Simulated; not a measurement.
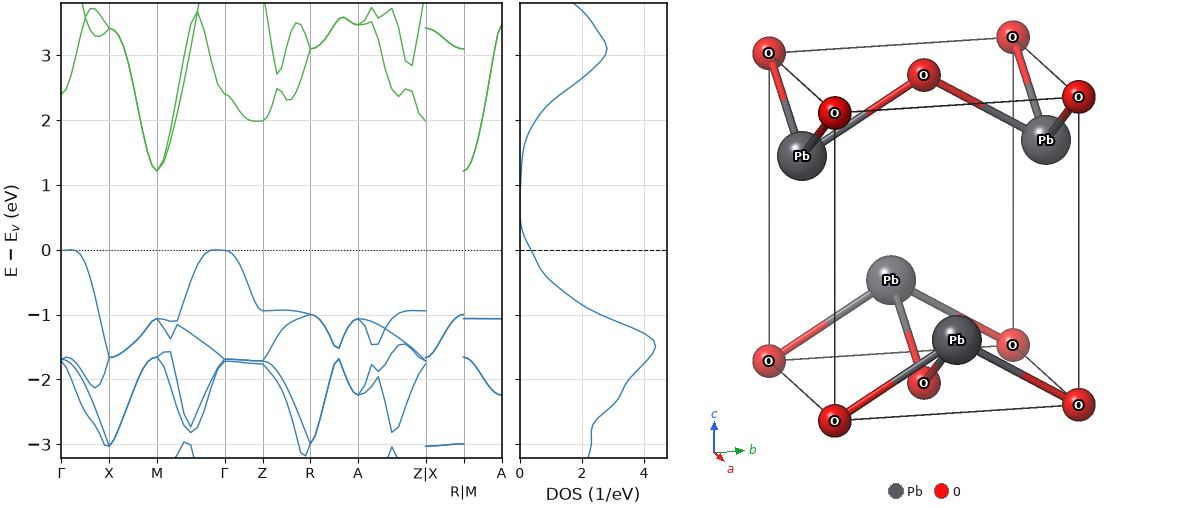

Band structure and density of states, beside the structure. Energies are counted from the top of the valence band. The DOS curve is built from the levels of the k mesh with Gaussians 0.55 eV wide, which also blur the band edges; ripples of that width can come from the mesh.

System: PbO, space group P4/nmm (No. 129), 4 atoms in the cell, relaxed with r2SCAN+rVV10.

```
Pb O
1.0
     3.98040    0.00000    0.00000
     0.00000    3.98040    0.00000
     0.00000    0.00000    5.00091
Pb O
2 2
Direct
  0.00000 0.50000 0.23663
  0.50000 0.00000 0.76337
  0.00000 0.00000 0.00000
  0.50000 0.50000 0.00000
```

Level of theory: PBE, built-in PAW set, no spin polarisation, no spin-orbit coupling, 6×6×6 k mesh, 420 eV cutoff, Fermi-Dirac smearing of 0.02 eV.

### Metal, semiconductor or insulator, and what is the gap?

The bands leave a gap. The gap along this path is 1.21 eV and indirect, from the valence-band top between Γ and X to the conduction-band bottom at M; the smallest direct gap is 2.27 eV, at M. At Γ the top valence band lies only 0.01 eV lower.

### What are the direct gaps at A, X and Γ?

The direct gaps are 4.53 eV at A, 5.08 eV at X and 2.41 eV at Γ.

### Where is the tallest peak of the filled states in the window?

Within the window shown, the tallest peak of the filled states lies 1.5 eV under the valence-band top, at about 4.4 states per eV and cell.

Spin-orbit coupling is left out, which matters for Pb. The cell is at 4 GPa in this functional. The usual form of PbO is litharge (tetragonal).

Run time: the PBE band structure behind this (4 atoms in its input) took 2.3 s of wall time on 4 threads of Arm Neoverse V1. Launch command: `dft run input.yaml --threads 4 --pin off --max-ram 7372MiB --backend cpu --events-out ev --progress --plain --runs-dir out`. The host was shared with other jobs. The program was a development build.
